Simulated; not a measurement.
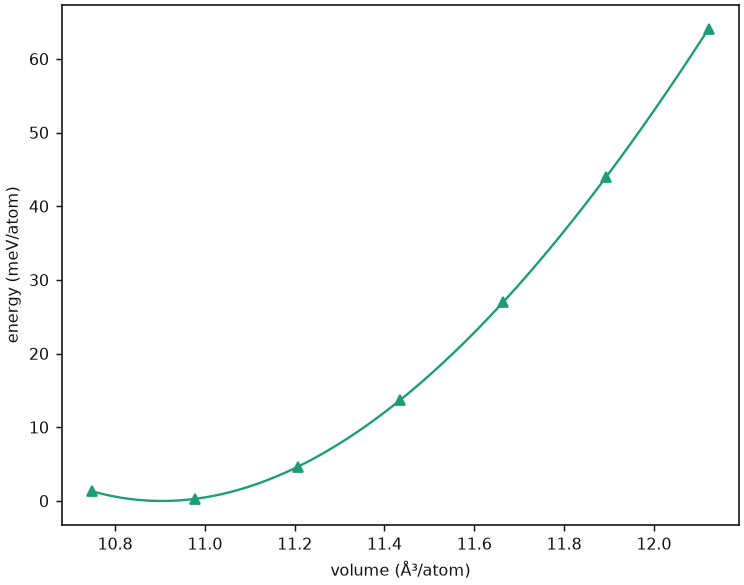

Plotted: energy against volume for Cu, space group P6_3/mmc (No. 194).

Structure:
```xyz
2
Lattice="2.5341 0.0000 0.0000 -1.2670 2.1946 0.0000 0.0000 0.0000 4.1126" Properties=species:S:1:pos:R:3 pbc="T T T"
Cu    1.2670    0.7315    3.0844
Cu    0.0000    1.4631    1.0281
```

Method: all-electron LAPW DFT, no spin polarisation; energies at scaled volumes of the given cell, shape and fractions fixed, counted from the fit's minimum, third-order Birch-Murnaghan fit. Level: LDA.

- k mesh: 12×12×7
- occupations: Fermi–Dirac
- smearing width: 0.05 eV
- potentials: all electron LAPW, scalar relativistic
- program settings: basis error eV/atom 0.001

This calculation gives: equilibrium volume 10.90 Å³/atom and bulk modulus 187 GPa.

Now the level changes from LDA to PBEsol. How do these quantities change?

The equilibrium volume rises from 10.90 to 11.34 Å³/atom (+4.0 %) and the bulk modulus falls from 187 to 166 GPa (−11 %).

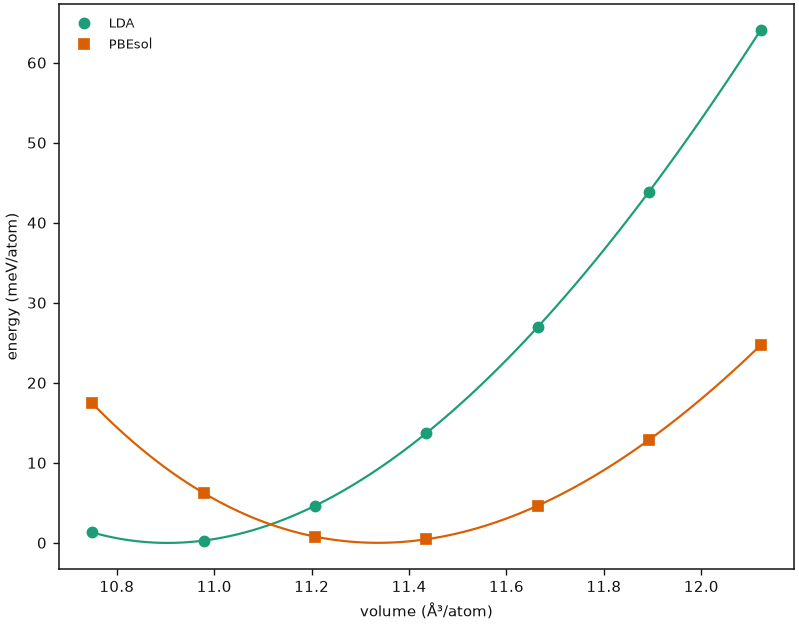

The two results together.

For both, limits of the calculation: the atomic fractions, and in a volume scan the shape, are frozen while scaling, which makes layered, chain and framework solids too stiff.

V0 and the bulk modulus come from third-order Birch–Murnaghan fits.

Wall-clock times with 2 atoms in the input: PBEsol equation of state, 73 s; LDA equation of state, 74 s. They ran on one thread of AMD EPYC 7R43 (Zen 3). The times give a sense of scale, and aren't a controlled comparison. The hosts were shared with other jobs. The program was a development build.
